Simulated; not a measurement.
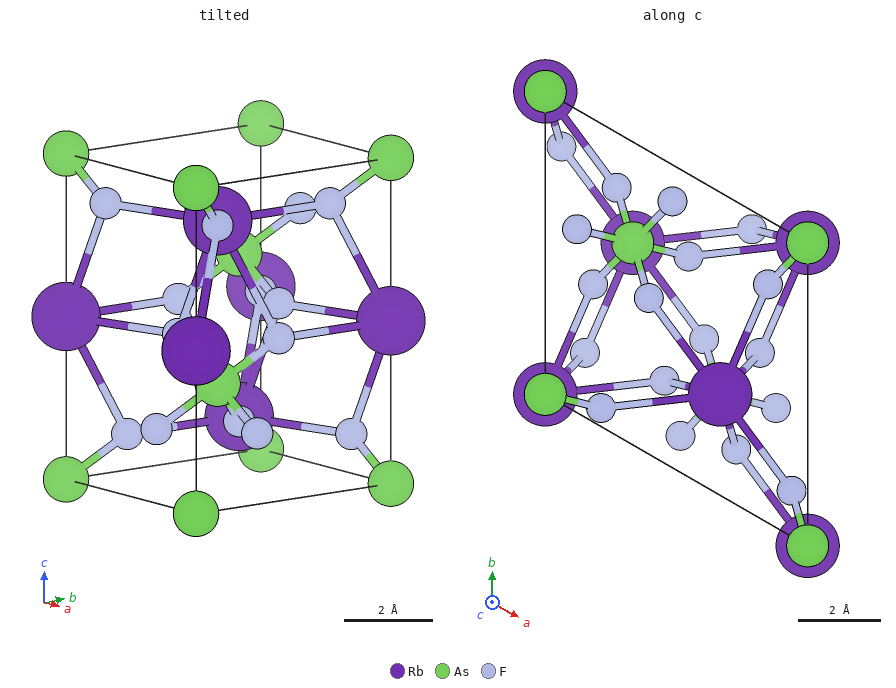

Drawn in the ball-and-stick manner and seen slightly off an axis and along the c axis. The lines enclose the conventional unit cell; boundary atoms appear with their images.

RbAsF$_{6}$, space group R-3 (No. 148), a = 7.462 Å, b = 7.462 Å, c = 7.485 Å, α = 90.00°, β = 90.00°, γ = 120.00°. The model was built from a structure listed in the Materials Project. Earlier steps of the study, as a rule a relaxation of our own, may have changed the cell and positions, so they can lie some per cent off the listed ones. It was the input of a calculation with the program.

This one geometry was computed with an electronic-structure code (DFT, plane waves, PAW) at five levels of theory: r2SCAN, PBE, PBE with spin-orbit coupling, PBE0 and HSE06. It was relaxed beforehand with r2SCAN.

### Which level gives the highest pressure at this volume, and what does that say about its equilibrium volume?

Highest: PBE (5.0 GPa) and PBE with spin-orbit coupling (5.0 GPa), which points to the largest equilibrium volume. Lowest, with the smallest volume: r2SCAN (0.0 GPa), PBE0 (0.1 GPa) and HSE06 (0.1 GPa). Levels within 0.5 GPa of each other can't be told apart.

### How does the band gap change with the level of theory?

PBE: a gap of 5.78 eV, direct; PBE with spin-orbit coupling: a gap of 5.79 eV, direct; r2SCAN: a gap of 6.64 eV, direct; HSE06: a gap of 8.25 eV, direct; PBE0: a gap of 9.03 eV, direct.

### Collect the results in a table.

| level | cutoff (eV) | k-mesh of the run's cell | gap (eV) | pressure (GPa) |
| --- | --- | --- | --- | --- |
| r2SCAN | 500 | 6×6×6 | 6.64 | 0.0 |
| PBE | 420 | 6×6×6 | 5.78 | 5.0 |
| PBE with spin-orbit coupling | 420 | 6×6×6 | 5.79 | 5.0 |
| PBE0 | 420 | 4×4×4 | 9.03 | 0.1 |
| HSE06 | 420 | 4×4×4 | 8.25 | 0.1 |

Gaps are taken on the k-mesh, the band path or extra points of each run.

Timing: 5 timed runs behind this (inputs of 8 atoms) took 4.4 to 57 s of wall time each (median 29 s), on 4 threads of Arm Neoverse V2. Among them: PBE band structure, 4.4 s; r2SCAN single point, 7 s; HSE06 single point, 57 s; PBE0 single point, 57 s. Launch command: `dft run input.yaml --threads 4 --pin off --max-ram 5529MiB --backend cpu --events-out ev --progress --plain --runs-dir out`. Each time covers all that its run computed. The hosts were shared, and the program was a development build.
